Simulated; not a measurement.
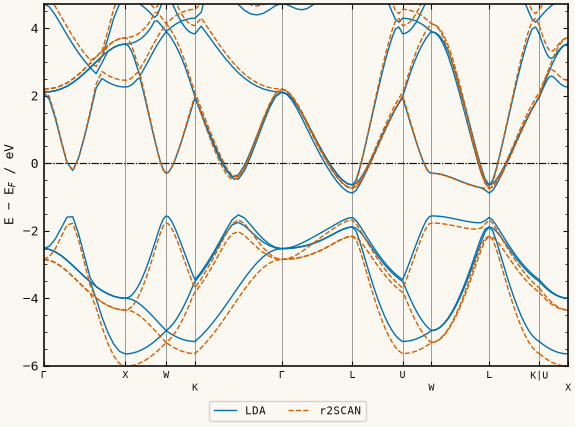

Band structures of rocksalt BiTe, space group Fm-3m, 2 atoms in the primitive cell (cubic a = 6.470 Å), by two methods on the same cell. Each is counted from its own Fermi level.

What changes from one method to the other?

Answer. Both give a metal. Levels within 1 eV of the Fermi level in either run differ by 0.05 eV on average and by 0.14 eV at most (at L). Filled levels 1 to 5 eV under it lie 0.28 eV deeper on average in r2SCAN than in LDA.

Settings. LDA: built-in PAW, no spin polarisation, no spin-orbit coupling, 7×7×7 k mesh, 420 eV cutoff, Fermi-Dirac smearing of 0.05 eV. r2SCAN: built-in PAW, no spin polarisation, no spin-orbit coupling, 7×7×7 k mesh, 500 eV cutoff, Fermi-Dirac smearing of 0.05 eV.

Bands are joined in order of energy. Spin-orbit coupling is left out, which matters for Bi and Te. The PAW data sets were made with another functional.

Timing: of two timed runs behind this (inputs of 2 atoms), the shorter needed 3.2 s of wall time and the longer 4.3 s, on 2 threads of Arm Neoverse V2 or Intel Xeon 6975P-C (Granite Rapids). The hosts were shared with other jobs. The program was a development build.
